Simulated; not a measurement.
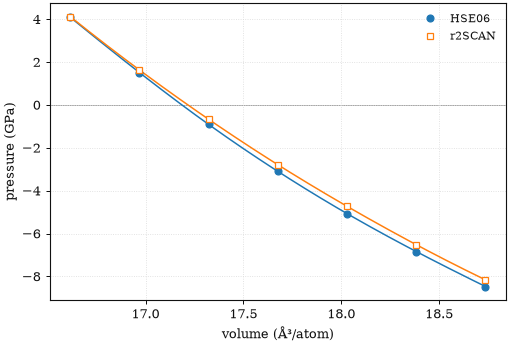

Figure. Pressure against volume, with one curve for each functional, for Ti (space group Im-3m).

Settings that differ: HSE06: density cutoff 1680 eV, wave cutoff 420 eV, k mesh 8×8×8; r2SCAN: density cutoff 2000 eV, wave cutoff 500 eV, k mesh 11×11×11.

The fitted equilibrium volumes, smallest first, are HSE06 17.186, r2SCAN 17.216 Å³/atom. The fitted bulk moduli, smallest first, are r2SCAN 110.1, HSE06 115.8 GPa. For HSE06, the pressure falls from 4.09 GPa at volume 16.62 Å³/atom to −8.47 GPa at 18.74 Å³/atom, and changes sign near 17.19 Å³/atom. For r2SCAN, the pressure falls from 4.12 GPa at volume 16.62 Å³/atom to −8.16 GPa at 18.74 Å³/atom, and changes sign near 17.22 Å³/atom.

Computed with an electronic-structure code: plane-wave DFT, no spin polarisation; energies at scaled volumes of the given cell, shape and fractions fixed, counted from the fit's minimum, third-order Birch-Murnaghan fit. All runs: no spin polarisation.

```tsv
setting	value
occupations	Fermi–Dirac
smearing width	0.05 eV
potentials	built-in PAW
```

Note: coarse k mesh (HSE06).

Timing: 16 timed runs behind this needed 1.2 s to 3 min of wall time each (median 13 s), on 2 threads of AMD EPYC 7R13 (Zen 3) or Arm Neoverse V1, plus one NVIDIA H100 GPU for 7 of the runs. The hosts were shared, and the program was a development build.
